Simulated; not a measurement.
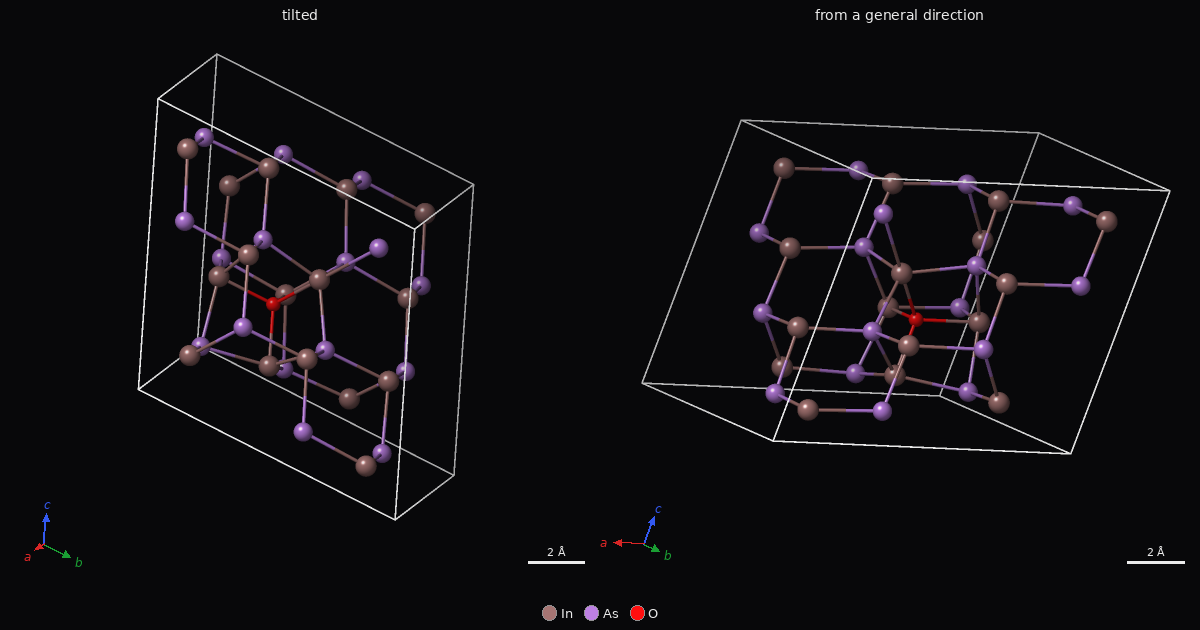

This ball-and-stick model is shown slightly off an axis and from a general direction. The edges of the supercell are marked. The host is InAs, in a cell of 32 sites, and the cell is neutral.

Q: How does this supercell depart from the perfect host?

A: An interstitial oxygen atom. It is bonded to four In in a tetrahedral arrangement at about 2.3 Å.

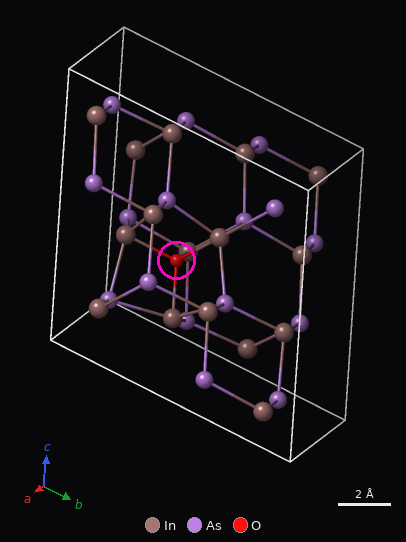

The same cell with a ring at the defect's site.

The atoms were relaxed in the host's cell with the program, DFT PBE, scalar-relativistic, plane waves, PAW.

Run time: the PBE relaxation behind this (33 atoms in its input) needed 73 s of wall time on 4 threads of AMD EPYC 9R45 (Zen 5), with a peak memory of 4.3 GiB. The machine was shared, so the time is rough. The program was a development build.
